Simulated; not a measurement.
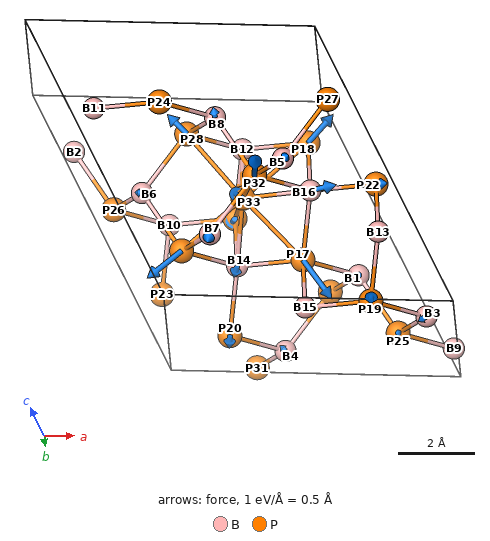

Starting geometry of a defect cell of composition B16P17 with the computed forces as blue arrows. A ball-and-stick model of the cell of the calculation (origin shifted), seen from a free direction.

Case: P interstitial, charge +0, atoms relaxed.

Theory: DFT PBE, scalar-relativistic, plane waves, PAW. Settings: plane-wave cutoff 420 eV; k-point mesh 2 × 2 × 2; occupations gaussian; smearing width 0.02 eV; mesh shifted by (0.5, 0.5, 0.5); collinear spin; atoms relaxed in a fixed cell; force threshold 0.02 eV/Å; at most 60 steps.

What follows when this structure is relaxed?

Answer. It isn't relaxed: the largest force vector, on a P atom, is 3.26 eV/Å. The final displacements have little in common with the starting forces (cosine between the two patterns 0.14). After 22 accepted moves (24 points after the start) the energy has fallen by 3.371 eV per cell of the calculation. Largest force component: 2.2 eV/Å at the start, 0.0072 eV/Å at the end. The line search rejected the trial steps at points 18, 20 of the run, counted from 0. A P atom moves most: 2.04 Å along [1 1 −1]. Largest moves by element: P 2.04 Å, B 0.35 Å. The cell doesn't change. Near-neighbour distances that change, for instance: B–P 2.622 → 4.634 Å, B–P 3.874 → 1.966 Å, P–P 2.294 → 4.161 Å, P–P 4.525 → 2.686 Å. New bonds form: B–P (3.87 → 1.97 Å). Bonds break: B–P (1.93 → 2.51 Å), P–P (2.10 → 3.66 Å), P–P (2.29 → 4.16 Å). Bond angles that change, for instance: P–P–P 85.1° → 158.5°, P–B–P 174.3° → 107.5°, P–B–P 65.9° → 120.3°. The program noted that the starting moments weren't kept. The run may lie on a higher electronic state than the lowest, so the end point isn't shown to be the ground-state structure. The run took 11 min on 4 threads of Arm Neoverse N1, with other jobs on the host, peak memory 1.2 GiB.

Limits of the set-up: the k-point mesh is coarse for a cell with partly filled bands; the periodic images lie only 7.7 Å apart, so the values are limited by the cell's size.
